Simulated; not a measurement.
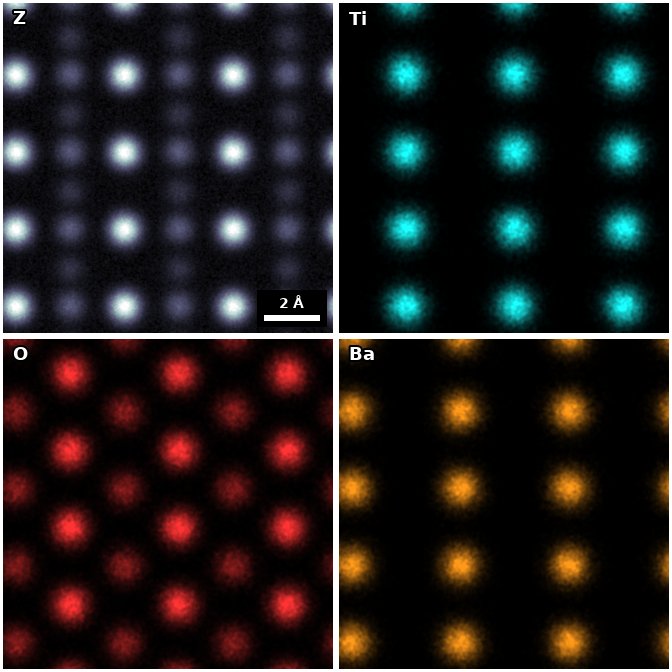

A crystal along [101]. Panel Z: Simulation: incoherent imaging, intensity Z^1.6 per atom, probe width 0.75 Å, thin sample. The display is stretched by a gamma of 0.65; percentages refer to the linear signal. Shot noise was added. The other panels are simulated element maps (the number of atoms of one element along the beam, blurred by 1.0 Å, with counting noise; each on its own scale, no channelling).

Question: Which columns does each element occupy?

Answer: The projected cell (2.81 × 3.95 Å, 90°) holds 3 columns: 1 of Ba + O, 1 of Ti and 1 of O. Columns shared by several elements: Ba + O. The brightest columns of the Z-contrast image hold Ba + O.

The crystal is BaTiO3 (P4mm, No. 99). Atomic positions: the end point of a relaxation (final pressure about 8.7 GPa) with DFT, PAW plane waves, pbe+U.

The run behind this (10 atoms in its input) took 2.2 min of wall time on 2 threads (processor not recorded). The command was `dft run input.yaml --threads 2 --pin off --max-ram 2560MiB --backend cpu --events-out ev --progress --plain --runs-dir out`. The program was a development build.
